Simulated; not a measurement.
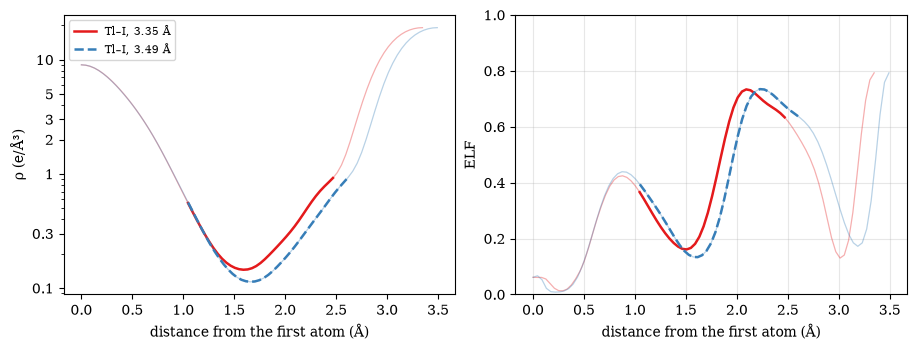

The picture shows: TlI. Valence electron density and ELF along straight lines between neighbouring atoms. Thin, pale parts lie inside the atomic spheres.

Space group Cmcm.

Level of theory: Kohn-Sham DFT of a periodic cell, PBE, built-in PAW.

Core electrons are frozen (PAW), and the valence fields are smoothed inside the atomic spheres.

Input

```
crystal:
  lattice:
    - [2.285, -6.46, 0.0]
    - [2.285, 6.46, 0.0]
    - [0.0, 0.0, 5.24]
  atoms:
    - { symbol: Tl, position: [0.392, 0.608, 0.75] }
    - { symbol: Tl, position: [0.608, 0.392, 0.25] }
    - { symbol: I, position: [0.133, 0.867, 0.75] }
    - { symbol: I, position: [0.867, 0.133, 0.25] }
hamiltonian:
  xc: pbe
  pseudopotentials: { kind: paw }
kpoints:
  mp_grid: { grid: [6, 6, 5] }
scf:
  occupations: { method: fermi_dirac, width: 0.05 }
output:
  forces: true
  stress: true
  eigenvalues: true
  write_density: true
  write_potential: true
  elf: true
  volumetric_format: npy
```

Command:

```sh
dft run input.yaml --threads 2 --pin off --max-ram 5120MiB --backend cpu --events-out ev --progress --plain --runs-dir out
```

Below, planes, directions and counts refer to the conventional cell (a = 4.57 Å, b = 12.92 Å, c = 5.24 Å, α = 90.00°, β = 90.00°, γ = 90.00°).

> What can be read from the curves?

Tl–I (3.35 Å): the density is about 0.15 e/Å³ at the midpoint; the ELF peaks at about 0.75 in the valence shell of I, 1.3 Å from its nucleus, and drops to about 0.15 between the two atoms.
Tl–I (3.49 Å): the density is about 0.12 e/Å³ at the midpoint; the ELF peaks at about 0.75 in the valence shell of I, 1.3 Å from its nucleus, and drops to about 0.15 between the two atoms.

Run time: the PBE single point behind this (4 atoms in its input) took 6.2 s (wall time) on 2 threads of Arm Neoverse V2, with a peak memory of 0.51 GiB. The host was shared with other jobs. The program was a development build.
